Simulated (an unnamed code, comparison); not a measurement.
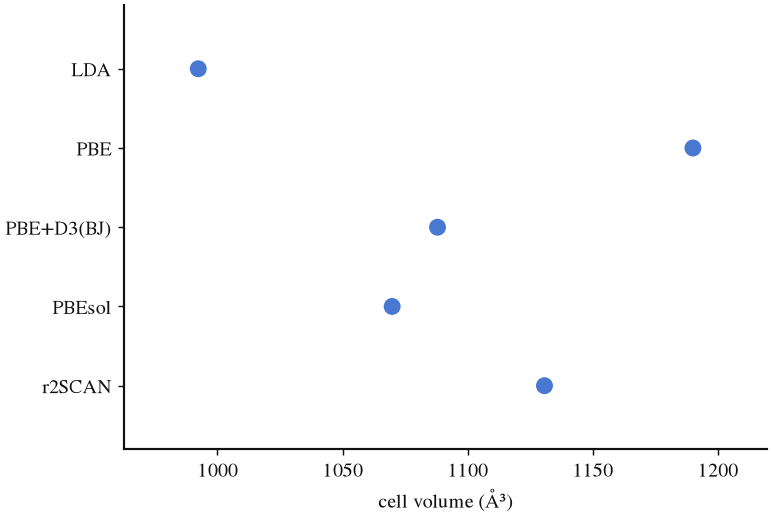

The plot gives the volume of the conventional cell of CsPb₂Br₅ (layered tetragonal), space group I4/mcm (No. 140) by several levels of theory; the measured value is left out.

Computed with the unnamed code: density functional and related methods for the ideal system with static nuclei, beside a published experiment.

measurement temperature 300 K.

The measurement: single-crystal XRD; solution-grown crystal.

Settings: LDA: 420 eV, k mesh 4×4×4, own relaxed cell; PBE: 420 eV, k mesh 4×4×4, own relaxed cell; PBE+D3(BJ): 420 eV, k mesh 4×4×4, own relaxed cell; PBEsol: 420 eV, k mesh 4×4×4, own relaxed cell; r2SCAN: 500 eV, k mesh 4×4×4, own relaxed cell.

**Where does the measured value lie?**

The measured value is 1092 Å³. Nearest: PBE+D3(BJ). From nearest to farthest: PBE+D3(BJ) 1088 (−0.4 %); PBEsol 1070 (−2.0 %); r2SCAN 1131 (+3.5 %); PBE 1190 (+9.0 %); LDA 992 (−9.1 %) (values in Å³). The measurement lies within the span of the levels: LDA falls short and PBE overshoots, the usual pattern of over- and underbinding; PBE lacks the dispersion attraction, which the corrected levels supply.

Keep in mind: about the measurement: rounded value; about the measurement and the calculation: same conventional cell, 300 K against static; measured value is rounded.

Notes kept with the whole set of runs made for this paper; some concern runs or levels that aren't shown here:
- Cells, moduli and phonons were computed without spin-orbit coupling.

Wall times with 16 atoms in the input, where recorded: PBE cell relaxation, 20 s; PBEsol cell relaxation, 57 s; PBE+D3(BJ) cell relaxation, 66 s; LDA cell relaxation, 68 s; r2SCAN cell relaxation, 2.5 min; PBE elastic-constant run, 4.5 min. They ran on 8 threads of Arm Neoverse V1 or Intel Xeon 6975P-C (Granite Rapids). Each time covers all that its run computed. The hosts were shared with other jobs. The unnamed code was a development build.
